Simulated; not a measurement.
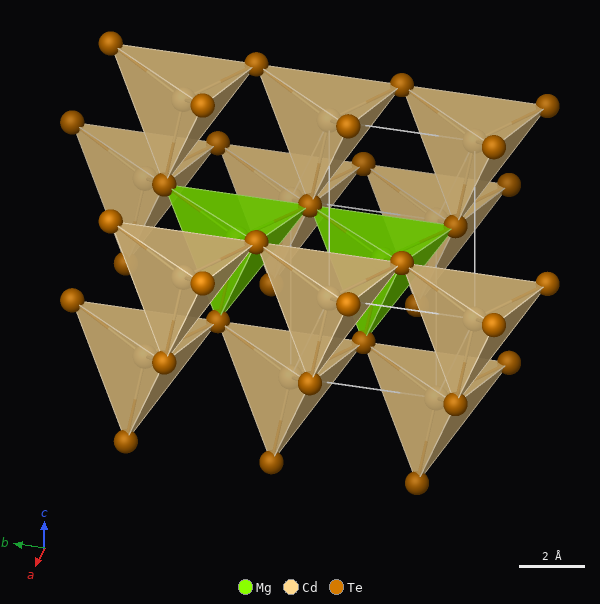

The starting point is crystalline MgCdTe2 (set up in P-4m2). Style: polyhedral. Shown: the cell of the calculation, repeated 1 × 2 × 1 with one cell outlined, from a free direction.

These are results of DFT PBE, scalar-relativistic, plane waves, PAW, not measurements. Set-up: plane-wave cutoff 420 eV; k-point mesh 6 × 6 × 4; occupations gaussian; smearing width 0.02 eV; no spin polarisation.

Change: Biaxial strain in the a–b plane, +6.0 %, is applied. The c axis and the atoms are relaxed.

**Predict the response.**

The volume changes by +2.9 %, with a = b 4.649 → 4.928 Å (+6.0 %), c 6.538 → 5.985 Å (−8.5 %). The largest moves relative to the cell, 0.012 Å, are those of Te atoms. Mg and Cd stay in place. Near-neighbour distances before and after: Cd–Te 2.865 → 2.908 Å, Mg–Te 2.819 → 2.858 Å. The space group stays P-4m2 (No. 115). It costs 25.7 meV per atom. The pressure goes from 0.0 to −1.3 GPa. The principal stresses (compression positive) are 0.0 GPa along c and −1.9 GPa across it. The gap on the k-mesh goes from 1.38 to 1.00 eV.

The changed structure in the same view:

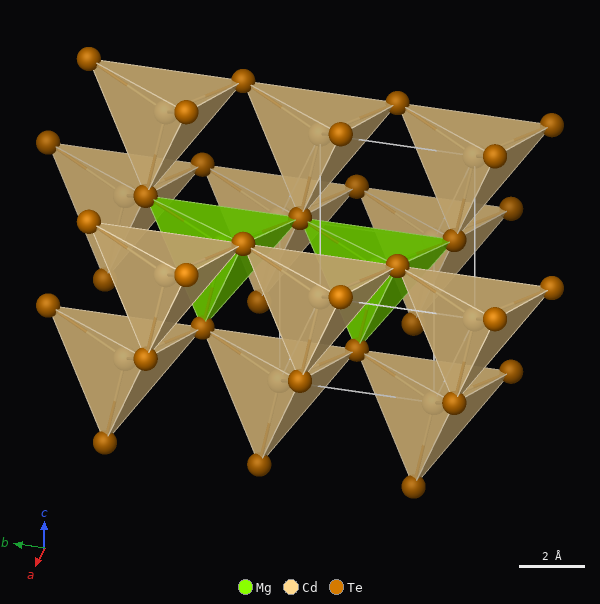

Wall time of the runs with 4 atoms in the input, where recorded: PBE single point, 13 s; PBE cell relaxation, 1.8 min. They ran on one thread of Arm Neoverse V2. The times give a sense of scale, and aren't a controlled comparison. The hosts were shared, so the times are rough. The program was a development build.
